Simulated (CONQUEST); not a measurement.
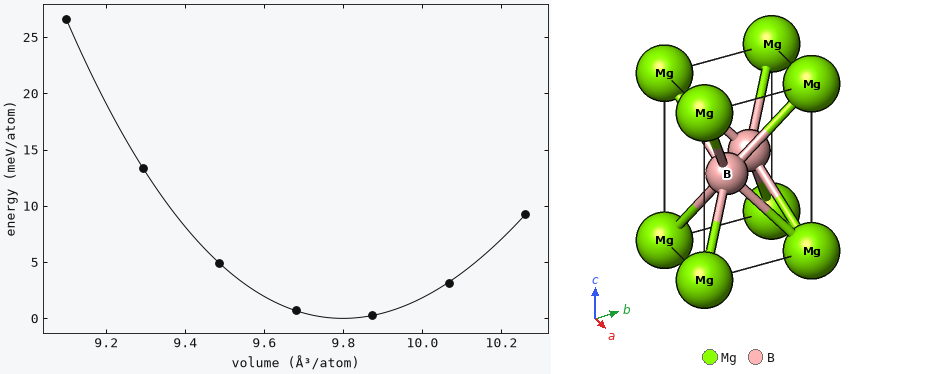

Plotted: energy against volume for MgB₂, space group P6/mmm (No. 191). The conventional cell is drawn beside the plot.

Structure:
```
CELL_PARAMETERS angstrom
3.08500 0.00000 0.00000
0.00000 3.52300 0.00000
0.00000 0.00000 5.34338
ATOMIC_POSITIONS crystal
Mg 0.00000 0.00000 0.00000
Mg 0.50000 0.00000 0.50000
B 0.00000 0.50000 0.33333
B 0.50000 0.50000 0.83333
B 0.00000 0.50000 0.66667
B 0.50000 0.50000 0.16667
```

Computed with CONQUEST 1.3: DFT in numerical atomic orbitals with pseudopotentials, no spin polarisation; energies at scaled volumes of the given cell, shape and fractions fixed, counted from the fit's minimum, third-order Birch-Murnaghan fit. Level: PBE.

| setting | value |
| --- | --- |
| k mesh | 9×8×5 |
| occupations | Fermi–Dirac |
| smearing width | 0.05 eV |
| potentials | PseudoDojo NC PBE |
| program settings | basis DZP, grid points 32,36,60 |

This calculation gives: equilibrium volume 9.80 Å³/atom and bulk modulus 148 GPa.

Now Mg is replaced by Hf on all its sites, which gives HfB₂ in the same structure. Predict the effect.

The equilibrium volume rises from 9.80 to 10.01 Å³/atom (+2.1 %) and the bulk modulus rises from 148 to 258 GPa (+74 %).

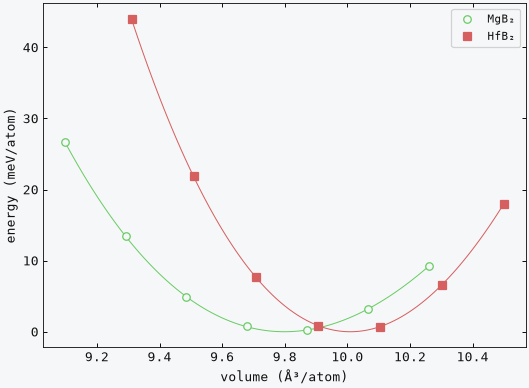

The two results together.

For both, limits of the calculation: the atomic fractions, and in a volume scan the shape, are frozen while scaling, which makes layered, chain and framework solids too stiff.

V0 and the bulk modulus come from third-order Birch–Murnaghan fits.

Timing: of two timed runs behind this (PBE equation of state), the shorter took 12 min of wall time and the longer 26 min, on one thread of Intel Xeon 6985P-C (Granite Rapids) or Intel Xeon Platinum 8259CL (Skylake/Cascade Lake). The hosts were shared, so the times are rough.
